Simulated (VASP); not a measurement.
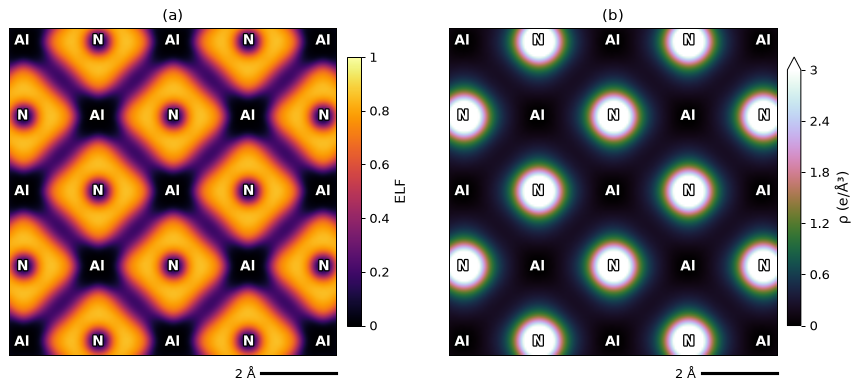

The picture shows: AlN. (a) ELF; (b) valence electron density on the (001) plane of the conventional cell.

Space group C2/m; a cell that goes back to a database of computed crystals (as listed there, or changed since), not necessarily the ambient phase; not relaxed (largest force 0.9 eV/Å).

These are results of VASP, Kohn-Sham DFT of a periodic cell, LDA, VASP PAW LDA potentials, recommended, not measurements.

In a PAW calculation such maps are meaningful between the atoms, not at the nuclei.

```cif
data_structure
_symmetry_space_group_name_H-M 'P 1'
_symmetry_Int_Tables_number 1
_cell_length_a 4.0110
_cell_length_b 4.0110
_cell_length_c 4.0110
_cell_angle_alpha 90.000
_cell_angle_beta 90.000
_cell_angle_gamma 90.000
_cell_volume 64.53
loop_
_atom_site_label
_atom_site_type_symbol
_atom_site_fract_x
_atom_site_fract_y
_atom_site_fract_z
_atom_site_occupancy
Al1 Al 0.25094 0.00000 0.75011 1
Al2 Al 0.75094 0.50000 0.75011 1
Al3 Al 0.74906 0.00000 0.24989 1
Al4 Al 0.24906 0.50000 0.24989 1
N1 N 0.25444 0.00000 0.24262 1
N2 N 0.75444 0.50000 0.24262 1
N3 N 0.74556 0.00000 0.75738 1
N4 N 0.24556 0.50000 0.75738 1
```

Question: What does the map show?

Answer: The section cuts through Al and N sites. Al–N (1.98 Å): ρ at the midpoint is about 0.56 e/Å³; the ELF peaks at about 0.85 in the valence shell of N, 0.7 Å from its nucleus, and is about 0.80 at the midpoint. Al–N (2.03 Å): the density is about 0.52 e/Å³ at the midpoint; the ELF peaks at about 0.85 in the valence shell of N, 0.7 Å from its nucleus, and is about 0.80 at the midpoint. Between the atoms the lowest density in this plane is 0.21 e/Å³.

Question: Does the calculation make it a metal, or give it a gap?

Answer: It is gapped, with a Kohn–Sham gap of 4.7 eV at the computed k-points (the band edges may lie off the mesh, which would make the gap smaller).

Run time: the LDA single point behind this (4 atoms in its input) took 49 s (wall time) on one MPI rank of AMD EPYC 7R13 (Zen 3). Launch command: `mpirun -np 1 vasp_std > vasp.out`. The host was shared, so the time is rough.
